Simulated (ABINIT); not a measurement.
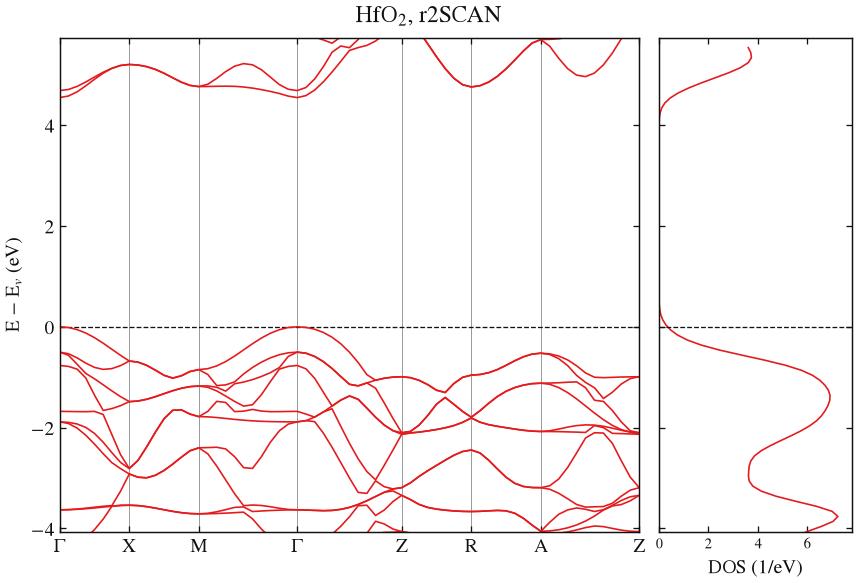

Band structure and density of states. Energies are counted from the top of the valence band. The path runs straight from each named point to the next. The DOS curve is built from the levels of the k mesh with Gaussians 0.55 eV wide, which also blur the band edges; ripples of that width can come from the mesh.

Which Bravais lattice do the labels of the path belong to?

A primitive tetragonal lattice: the path Γ–X–M–Γ–Z–R–A–Z runs through the special points of its Brillouin zone.

Calculation on rutile-type HfO2, space group P4_2/mnm (No. 136), 6 atoms in the cell; a = 4.814 Å, c = 3.205 Å (tetragonal axes).

Level of theory: r2SCAN, JTH PAW PBE v2.0, no spin polarisation, no spin-orbit coupling, 5×5×7 k mesh, 762 eV cutoff; code ABINIT 10.8.3 (patched build).

Metal, semiconductor or insulator, and what is the gap?

The material is gapped. The gap along this path is 4.55 eV and direct: both edges lie at Γ.

What are the direct gaps at X, M and Γ?

The direct gaps are 5.88 eV at X, 5.62 eV at M and 4.55 eV at Γ.

The PAW data sets were made with another functional. Spin-orbit coupling is left out, which matters for Hf. LDA, GGA and most meta-GGA functionals understate gaps. The usual form of HfO2 is monoclinic.

Time and hardware: a run of the r2SCAN band structure behind this (6 atoms in its input) took 15 min (wall time) on one thread of Intel Xeon Platinum 8375C (Ice Lake). The command was `abinit run.abi > log 2>&1`. The host was shared with other jobs, which can slow a run.
